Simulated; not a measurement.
**Two runs on OsRu**

System: OsRu (2 atoms in the cell).
Method of run A: DFT PBE, scalar-relativistic, plane waves, PAW, no spin polarisation.

The structure derives from a Materials Project entry. Text and figures count atoms from 1; the logs count them from 0 in places.

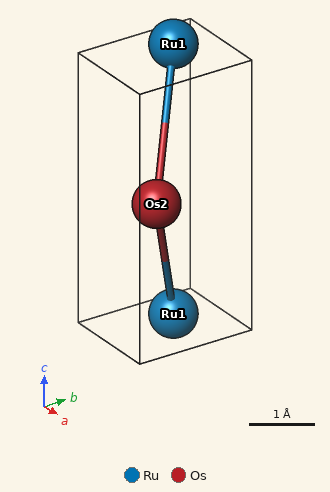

**Figure 1.** The structure as given in the input (ball-and-stick view of the cell of the calculation, seen slightly off an axis; atoms are numbered from 1 in the order of the input).

### Input, run A
```yaml
crystal:
  lattice:
    - [2.7351883435, 0.0, 0.0]
    - [-1.3675941718, 2.3687425896, 0.0]
    - [0.0, 0.0, 4.3280672599]
  atoms:
    - { symbol: Ru, position: [0.3333333333, 0.6666666667, 0.0] }
    - { symbol: Os, position: [0.6666666667, 0.3333333333, 0.5] }
basis:
  ecutwfc: 420
kpoints:
  mp_grid: { grid: [18, 18, 10] }
hamiltonian:
  xc: pbe
scf:
  occupations: { method: gaussian, width: 0.1 }
output:
  forces: true
  stress: true
  eigenvalues: true
```

Hardware: 1 thread of an Arm (aarch64) CPU, shared host.

### Output, shortened to warnings, some set-up lines, iterations and results (run A)
```
Basis set: ecut = 420 eV, 537 PW (Γ), exchange–correlation on 40×40×60 points (8 copies of the dense FFT grid, shifted against one another)
Symmetry: 12 space group operations
k-points: 222 of 3240 (time reversal used)
Initial density: superposition of atomic densities (neutral atoms: chi_scale 0, normalization atom), corrected by the library's trained network
[...]
SCF iter   1: F=—  HF=-17263.252105 eV  |F-HF|=—  |Δ(HF+E_count)|=         —  Δρ=1.02e-2  dr2=3.29e-2  ethr=1.77e-3  ⟨swp⟩=4.3  Hψ=17108  notcnv=0
SCF iter   2: F=—  HF=-17263.254264 eV  |F-HF|=—  |Δ(HF+E_count)|=   2.16e-3  Δρ=6.66e-3  dr2=1.91e-2  ethr=1.03e-4  ⟨swp⟩=1.1  Hψ=6244  notcnv=0
SCF iter   3: F=—  HF=-17263.254089 eV  |F-HF|=—  |Δ(HF+E_count)|=   1.75e-4  Δρ=1.36e-3  dr2=5.13e-4  ethr=5.97e-5  ⟨swp⟩=1.0  Hψ=4389  notcnv=0
SCF iter   4: F=—  HF=-17263.254066 eV  |F-HF|=—  |Δ(HF+E_count)|=   2.32e-5  Δρ=4.96e-4  dr2=3.66e-5  ethr=1.60e-6  ⟨swp⟩=2.0  Hψ=7486  notcnv=0
SCF iter   5: F=—  HF=-17263.254071 eV  |F-HF|=—  |Δ(HF+E_count)|=   5.11e-6  Δρ=7.96e-5  dr2=1.36e-6  ethr=1.14e-7  ⟨swp⟩=2.0  Hψ=6760  notcnv=0
SCF iter   6: F=-17263.254071 eV  HF=-17263.254071 eV  |F-HF|=8.68e-9  |Δ(HF+E_count)|=   1.68e-7  Δρ=1.22e-5  dr2=2.14e-8  ethr=3.13e-10  ⟨swp⟩=3.9  Hψ=20164  notcnv=0
SCF 1 converged in 6 iterations: F = -17263.254071 eV  dr2 = 2.14e-8
SCF converged after 6 iterations
Free energy (F): -17263.254071 eV
Harris-Foulkes:  -17263.254071 eV  (|F-HF|=8.68e-9)
Internal energy: -17263.244330 eV  (E = F + TS)
E sigma→0 (E₀):  -17263.249200 eV
Entropy (-TS):   -0.009741 eV (-4.871 meV/atom)
Fermi energy:    24.254979 eV
--- Per-component energies (eV) ---
  E_band       = -132.261305
  E_kinetic    = 1075.012312
  E_local      = -2075.846566  (includes V_loc(G=0)·N_el)
  E_nonlocal   = 340.764566
  E_hartree    = 740.796225
  E_xc         = -457.141770
  E_vxc        = -523.149694  (∫ρ·V_xc dr)
  E_paw        = -12472.208235  (= ΣΔE_a)
  E_vpaw       = -430.632018  (= ΣTr[D̂ρ^β])
  E_aug_tail   = -0.000250  (compensation charges beyond the density's cutoff)
  E_ewald      = -4414.620612
  E_smearing   = -0.009741  (= −TS)
  E_closure    = -0.000000  (closes the sum)
  Σ components = -17263.254071   (vs F -17263.254071, Δ=0.00e0)
--- Forces (eV/Å), atoms counted from 1 ---
  atom   1  Ru     0.00000000    -0.00000000     0.00000000
  atom   2  Os     0.00000000     0.00000000     0.00000000
  max |Σ_I F_I| component: 3.70e-17 eV/Å
--- Stress (GPa, compression-positive) ---
       -0.015517      -0.000000       0.000000
       -0.000000      -0.015517       0.000000
        0.000000       0.000000      -0.015983
  P = ⅓ Tr σ = -0.0157 GPa (-0.157 kbar)
```

Run B used a changed input.

### The two runs side by side

```tsv
quantity	run A	run B
outcome	converged	converged
free energy per atom (eV)	−8631.6270	−8631.6153
energy per atom, smearing taken to zero (eV)	−8631.6246	−8631.6131
gap on the mesh (eV)	0.00	0.00
pressure (GPa)	−0.02	−6.81
volume per atom (Å³)	14.02	14.30
largest force (eV/Å)	0.000	0.000
SCF iterations	6	6
irreducible k-points	222	222
plane waves at Γ	537	573
wall time (shared host)	7.4 s	7.5 s
```

Which change of the input explains these differences?

The change (lines with − go, lines with + come):
```diff
-    - [0.0, 0.0, 4.3280672599]
+    - [0.0, 0.0, 4.4146286051]
```

With the same functional and potentials, run B lies 11.8 meV per atom higher. The pressure goes from −0.02 to −6.81 GPa. The volume per atom goes from 14.02 to 14.30 Å³. The number of SCF iterations is the same. The plane waves at Γ go from 537 to 573.

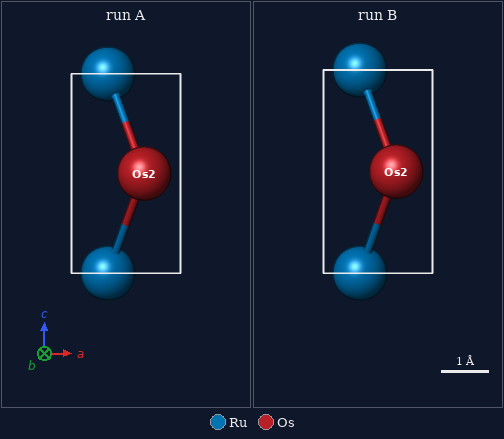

**Figure 2.** The two input geometries at one scale (ball-and-stick view of the cell of the calculation, along the b axis). No atom moves by more than 0.005 Å relative to the cell. The drawn cell changes as follows: a = b stay at 2.735 Å, c 4.328 → 4.415 Å (+2.0 %); the volume changes by +2.0 %. Among the contacts that change: Os–Ru 2.679 → 2.714 Å.

### Output, shortened to warnings, some set-up lines, iterations and results (run B)
```
Basis set: ecut = 420 eV, 573 PW (Γ), exchange–correlation on 40×40×60 points (8 copies of the dense FFT grid, shifted against one another)
Symmetry: 12 space group operations
k-points: 222 of 3240 (time reversal used)
Initial density: superposition of atomic densities (neutral atoms: chi_scale 0, normalization atom), corrected by the library's trained network
[...]
SCF iter   1: F=—  HF=-17263.227515 eV  |F-HF|=—  |Δ(HF+E_count)|=         —  Δρ=9.15e-3  dr2=2.23e-2  ethr=1.77e-3  ⟨swp⟩=4.3  Hψ=17076  notcnv=0
SCF iter   2: F=—  HF=-17263.230059 eV  |F-HF|=—  |Δ(HF+E_count)|=   2.54e-3  Δρ=5.76e-3  dr2=1.23e-2  ethr=6.98e-5  ⟨swp⟩=1.4  Hψ=6308  notcnv=0
SCF iter   3: F=—  HF=-17263.230537 eV  |F-HF|=—  |Δ(HF+E_count)|=   4.77e-4  Δρ=1.04e-3  dr2=3.28e-4  ethr=3.83e-5  ⟨swp⟩=1.0  Hψ=4394  notcnv=0
SCF iter   4: F=—  HF=-17263.230528 eV  |F-HF|=—  |Δ(HF+E_count)|=   8.63e-6  Δρ=3.89e-4  dr2=2.27e-5  ethr=1.02e-6  ⟨swp⟩=2.0  Hψ=7257  notcnv=0
SCF iter   5: F=—  HF=-17263.230520 eV  |F-HF|=—  |Δ(HF+E_count)|=   7.80e-6  Δρ=6.14e-5  dr2=7.43e-7  ethr=7.09e-8  ⟨swp⟩=2.0  Hψ=6951  notcnv=0
SCF iter   6: F=-17263.230520 eV  HF=-17263.230520 eV  |F-HF|=4.63e-9  |Δ(HF+E_count)|=   6.83e-8  Δρ=1.03e-5  dr2=1.49e-8  ethr=3.13e-10  ⟨swp⟩=5.8  Hψ=19622  notcnv=0
SCF 1 converged in 6 iterations: F = -17263.230520 eV  dr2 = 1.49e-8
SCF converged after 6 iterations
Free energy (F): -17263.230520 eV
Harris-Foulkes:  -17263.230520 eV  (|F-HF|=4.63e-9)
Internal energy: -17263.222004 eV  (E = F + TS)
E sigma→0 (E₀):  -17263.226262 eV
Entropy (-TS):   -0.008516 eV (-4.258 meV/atom)
Fermi energy:    23.681520 eV
--- Per-component energies (eV) ---
  E_band       = -148.809310
  E_kinetic    = 1073.306990
  E_local      = -2114.898733  (includes V_loc(G=0)·N_el)
  E_nonlocal   = 340.570367
  E_hartree    = 752.446047
  E_xc         = -456.480201
  E_vxc        = -522.251276  (∫ρ·V_xc dr)
  E_paw        = -12472.045831  (= ΣΔE_a)
  E_vpaw       = -430.426939  (= ΣTr[D̂ρ^β])
  E_aug_tail   = -0.000230  (compensation charges beyond the density's cutoff)
  E_ewald      = -4386.120413
  E_smearing   = -0.008516  (= −TS)
  E_closure    = -0.000000  (closes the sum)
  Σ components = -17263.230520   (vs F -17263.230520, Δ=0.00e0)
--- Forces (eV/Å), atoms counted from 1 ---
  atom   1  Ru     0.00000000     0.00000000     0.00000000
  atom   2  Os    -0.00000000    -0.00000000     0.00000000
  max |Σ_I F_I| component: 3.70e-17 eV/Å
--- Stress (GPa, compression-positive) ---
       -3.640621       0.000000       0.000000
       -0.000000      -3.640621       0.000000
        0.000000       0.000000     -13.151607
  P = ⅓ Tr σ = -6.8109 GPa (-68.109 kbar)
```

For both runs: Spin–orbit coupling is left out, which matters for Os.
